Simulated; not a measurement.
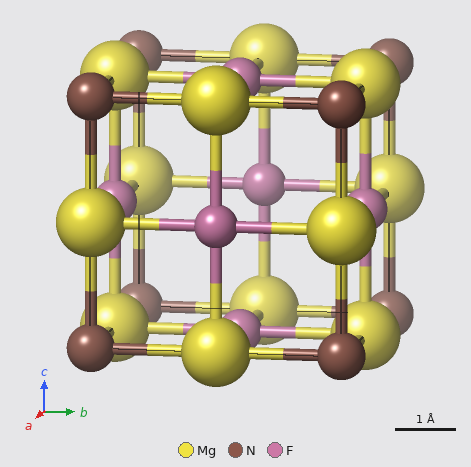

Drawn in the ball-and-stick manner and seen slightly off an axis. The edges of the conventional unit cell are marked.

Cell constants: a = 4.276 Å, b = 4.276 Å, c = 4.276 Å, α = 90.00°, β = 90.00°, γ = 90.00°.

**What composition does the cell have?**

Mg₃NF₃. The cell holds 3 Mg, 1 N, 3 F, counting shared atoms by their share.

**Give the space group.**

Pm-3m (No. 221), with Mg on 3d, N on 1a and F on 3c.

**How do the bonded atoms link up through the crystal?**

The bonds build a three-dimensional framework.

About the cell: it is a structure as deposited in the Crystallography Open Database, scaled to 104.4 % of the listed volume, and it is unrelaxed. A calculation with the program used it as input.

Cost: the run behind this (7 atoms in its input) took 15 s on 2 threads (processor not recorded). The program was a development build.
